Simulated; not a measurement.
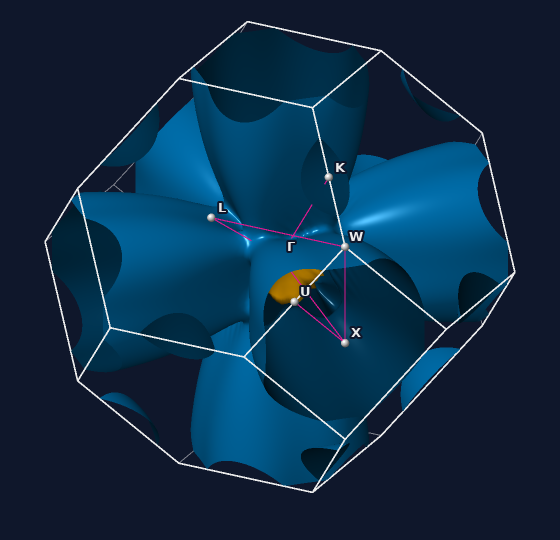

A computed Fermi surface in the first Brillouin zone. Each colour is one band. The brighter face of a sheet looks towards empty states.

### Which Bravais lattice has this zone?

Face-centred cubic.

### What do the sheets look like?

The blue sheet: an open network that joins neighbouring zones in all directions (the band is filled at Γ and X and empty at L).
The yellow sheet: one electron pocket centred at Γ (0.56 % of the zone).
The teal sheet: one electron pocket centred at Γ (0.30 % of the zone).

The surface was computed for LuSe (Fm-3m); other compounds with the same structure and electron count can look alike.

Method: DFT PBE, scalar-relativistic, plane waves, PAW; levels and slopes on a dense k mesh at the converged density. No spin polarisation. k mesh for the levels: 34×34×34. Unrelaxed database geometry.

Spin-orbit coupling is left out; with Lu and Se it can split, shift or remove sheets. Necks and pockets thinner than about two mesh steps aren't resolved, so separate pockets may in truth be joined.

The run behind this (2 atoms in its input) took 47 s on one thread of Arm Neoverse V2, with a peak memory of 0.77 GiB. Launch command: `dft run input.yaml --threads 1 --pin off --max-ram 3072MiB --backend cpu --events-out ev --progress --plain --runs-dir out`. The host was shared with other jobs. The program was a development build.
